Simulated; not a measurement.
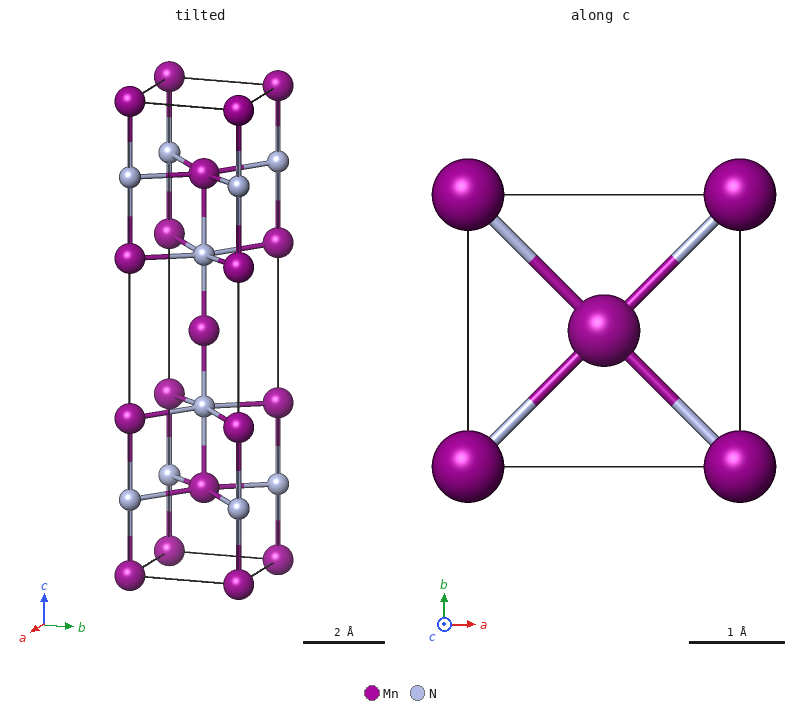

An orthographic ball-and-stick view of the structure, slightly off an axis and along the c axis. Thin lines show the conventional unit cell, with boundary atoms drawn in all their periodic places.

Work out the formula from the picture.

Mn3N2. The cell holds 6 Mn, 4 N, counting shared atoms by their share.

Which of the Bravais lattices applies?

Body-centred tetragonal.

Identify the space group.

I4/mmm (No. 139), with Mn on 4e, Mn on 2a and N on 4e.

How is N coordinated?

Six Mn in a distorted octahedral arrangement at about 1.9 to 2.1 Å.

The cell started as a structure listed in the Materials Project. Earlier steps of the study may have refined or changed the cell and positions. It was set up as input for a calculation with the program.

Time and hardware: the r2SCAN cell relaxation behind this (5 atoms in its input) was stopped at its time limit after 30 min of wall time on one thread of Arm Neoverse V1. The host was shared with other jobs. The program was a development build.
